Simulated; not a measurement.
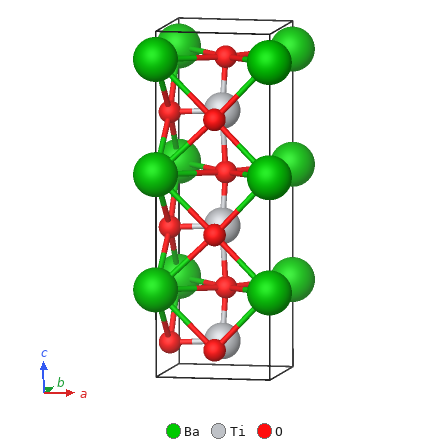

System: BaTiO₃, space group R3m (No. 160). The picture shows the cell.

Starting cell:
```yaml
crystal:
  lattice:
    - [2.84005, -1.63971, -2.33143]
    - [0.00000, 3.27941, -2.33143]
    - [8.52016, 4.91912, 6.99430]
  atoms:
    - { symbol: Ba, position: [0.99721, 0.99721, 0.91883] }
    - { symbol: Ba, position: [0.99721, 0.99721, 0.25216] }
    - { symbol: Ba, position: [0.99721, 0.99721, 0.58550] }
    - { symbol: Ti, position: [0.48375, 0.48375, 0.08998] }
    - { symbol: Ti, position: [0.48375, 0.48375, 0.42332] }
    - { symbol: Ti, position: [0.48375, 0.48375, 0.75665] }
    - { symbol: O, position: [0.51025, 0.01984, 0.08115] }
    - { symbol: O, position: [0.51025, 0.01984, 0.41448] }
    - { symbol: O, position: [0.51025, 0.01984, 0.74782] }
    - { symbol: O, position: [0.01984, 0.51025, 0.08115] }
    - { symbol: O, position: [0.01984, 0.51025, 0.41448] }
    - { symbol: O, position: [0.01984, 0.51025, 0.74782] }
    - { symbol: O, position: [0.51025, 0.51025, 0.24462] }
    - { symbol: O, position: [0.51025, 0.51025, 0.57795] }
    - { symbol: O, position: [0.51025, 0.51025, 0.91129] }
```

Computed with an electronic-structure code: rigid slide of a crystal across a plane by tilting cell vector c, one fault a cell, unrelaxed, by plane-wave density functional theory with PAW datasets, free energies less that of the undisturbed cell; scalar-relativistic. Level: r2SCAN, no spin polarisation.

- wave cutoff: 500 eV
- k mesh: 6×6×2
- occupations: Gaussian
- smearing width: 0.05 eV
- k shift: (0, 0, 0) (mesh steps)
- start: relaxed
- height of the cut: 0 (fraction of cell vector c)
- slip vector: (1, 0) (multiples of cell vectors a and b)

Predict the fault energy, shear traction and gap on the k mesh against slip. The slip takes the values 0.0, 0.1, 0.2, 0.4, 0.6, 0.8.

The highest fault energy among the points, a lower bound to the barrier to rigid slip along this vector, is 5590 mJ/m² at slip 0.4; no local minimum, hence no metastable fault, shows among the points. The shear traction goes from 0.00 GPa at slip 0.0 to −39.61 GPa at 0.8, not monotonically, with a high of 41.85 GPa at 0.2 and a low of −40.54 GPa at 0.6. The gap on the k mesh stays open and runs from 2.868 eV at slip 0.0 to 2.421 eV at 0.8, with its least value, 1.336 eV, at 0.4.

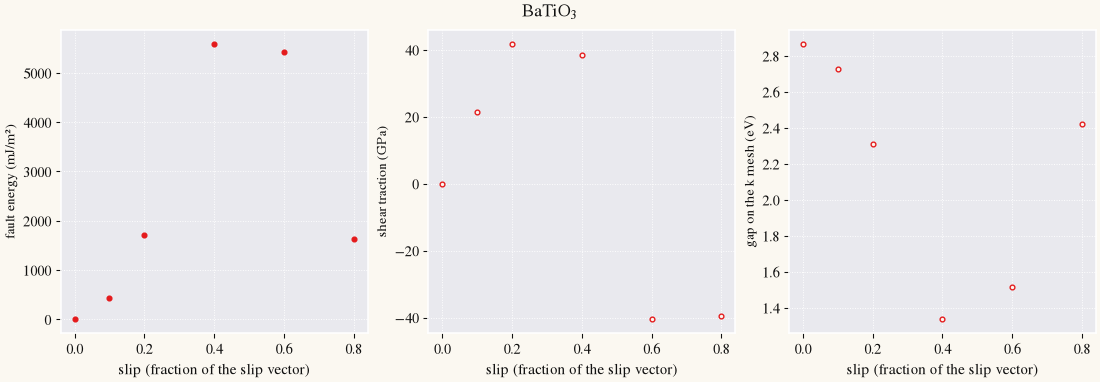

Timing: 6 of the runs behind this (r2SCAN single point; inputs of 15 atoms) needed 24 to 31 s of wall time each (median 29 s), on 2 threads of Intel Xeon 6975P-C (Granite Rapids). Launch command: `dft run input.yaml --threads 2 --pin off --max-ram 5120MiB --backend cpu --events-out ev --progress --plain --runs-dir out`. The hosts were shared, so the times are rough. The program was a development build.
